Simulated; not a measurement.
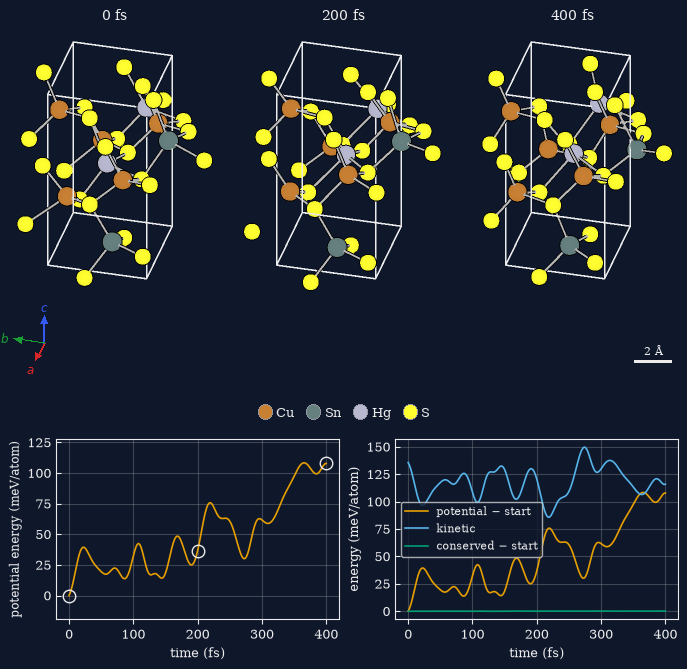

A Born-Oppenheimer molecular dynamics run of a 16-atom cell of Cu2SnHgS4, 400 fs long. It starts from the last geometry of an earlier run, with fresh velocities. Frames and the history of the run. Style: ball-and-stick. Shown: the simulation cell, from a free direction. Bonds to atoms that aren't drawn are left out.

Theory: DFT PBE-D3(BJ), scalar-relativistic, plane waves, PAW. Settings: plane-wave cutoff 420 eV; k-point mesh 2 × 2 × 1; Fermi-Dirac smearing 0.002 eV; Nosé-Hoover thermostat (NVT); set temperature 1120 K; time step 2 fs; thermostat time 200.0 fs.

Input
```yaml
crystal:
  lattice:
    - [5.674313, 0.0, 0.0]
    - [0.0, 5.674313, 0.0]
    - [0.0, 0.0, 11.191008]
  atoms:
    - { symbol: Cu, position: [0.49386988, -0.06498267, 0.25291154] }
    - { symbol: Cu, position: [0.05141102, 0.48602855, 0.24701542] }
    - { symbol: Sn, position: [0.01285015, 0.03384672, 0.50186491] }
    - { symbol: Hg, position: [-0.04289699, 0.01071162, -0.01118478] }
    - { symbol: S, position: [0.73987018, 0.25560442, 0.63896332] }
    - { symbol: S, position: [0.26069738, 0.76652155, 0.65251376] }
    - { symbol: S, position: [0.31184318, 0.22834074, 0.35243173] }
    - { symbol: S, position: [0.25932704, 0.23006697, 0.88287601] }
    - { symbol: Cu, position: [-0.01277041, 0.45106985, 0.7730001] }
    - { symbol: Cu, position: [0.52946883, 0.00319773, 0.76562649] }
    - { symbol: Sn, position: [0.47811752, 0.48270671, 0.01673837] }
    - { symbol: Hg, position: [0.50928042, 0.52570948, 0.48361419] }
    - { symbol: S, position: [0.23490207, 0.77154995, 0.13779418] }
    - { symbol: S, position: [0.7715783, 0.28455098, 0.14731638] }
    - { symbol: S, position: [0.72377768, 0.69886899, 0.86394317] }
    - { symbol: S, position: [0.81893071, 0.72246556, 0.35136421] }
basis:
  ecutwfc: 420.0
kpoints:
  mp_grid: { grid: [2, 2, 1] }
hamiltonian:
  xc: pbe
  dispersion: d3bj
scf:
  occupations: { method: fermi_dirac, width: 0.002 }
  lower_state_search: "off"
  max_iter: 52
md:
  timestep: 2
  n_steps: 200
  ensemble: nvt_nose_hoover
  temperature: 1120.0
  initial_velocities: maxwell_boltzmann
  seed: 354734
  nose_hoover: { tau: 200.0, chain_length: 5 }
```

Launched with:
```bash
dft run input.yaml --threads 2 --pin off --max-ram 5120MiB --backend cpu --events-out ev --progress --plain --runs-dir out
```

What do the frames and curves show?

Answer. The mean temperature in the second half is 980 K (standard deviation 131 K). The potential energy still changes at the end, so equilibrium isn't shown. The potential energy in the second half lies on average 72.0 meV per atom above the first frame. In the second half of the run the atoms are, in the root-mean-square, this far from where they began (common drift taken out): Hg 0.65 Å, Cu 0.63 Å, Sn 0.50 Å, S 0.50 Å. Against the typical shortest distance between atoms in the first frame, about 2.3 Å these are large excursions, but over 400 fs one can't yet tell strong vibration from the start of diffusion. The conserved quantity stays between −0.028 and 0.22 meV per atom of its start. A straight-line fit has a slope that amounts to +0.11 meV per atom over 400 fs (under 0.1 % of the mean kinetic energy), and the ripple about it is 0.3 % of the kinetic energy's fluctuation. With a drift under 2 % and a ripple under 7 %, the integration is accurate.

Time and hardware: the PBE-D3(BJ) dynamics run behind this (16 atoms in its input) took 18 min of wall time on 2 threads of Arm Neoverse V1, with a peak memory of 0.99 GiB. The host was shared, so the time is rough. The program was a development build.
